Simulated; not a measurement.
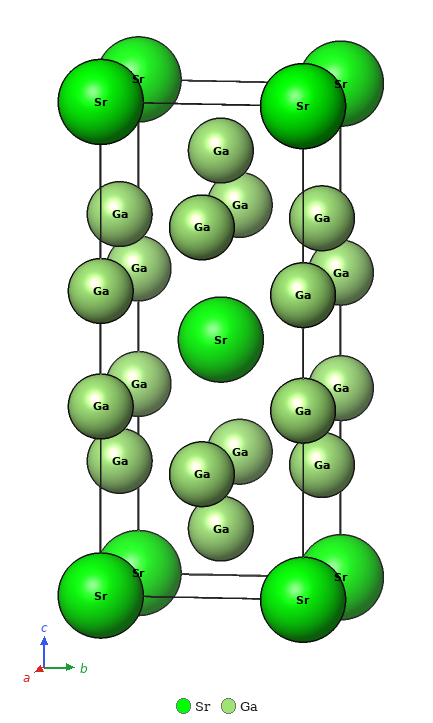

A spheres-only rendering, viewed slightly off an axis. One conventional unit cell is framed, with atoms on its boundary repeated.

Cell parameters: a = 4.45 Å, b = 4.45 Å, c = 10.73 Å, α = 90.00°, β = 90.00°, γ = 90.00°.

What composition does the cell have?

Answer. SrGa₄. The cell holds 2 Sr, 8 Ga, counting shared atoms by their share.

Which Bravais lattice does it have?

Answer. Body-centred tetragonal.

Which space group does it belong to?

Answer. I4/mmm (No. 139), with Sr on 2a, Ga on 4d and Ga on 4e.

Origin of the cell: a measured structure from the Crystallography Open Database. Earlier steps of the study may have refined or changed the cell and positions. A calculation with the program used it as input.

The PBEsol single point behind this (5 atoms in its input) took 8.9 s (wall time) on one thread (processor not recorded). The program was a development build.
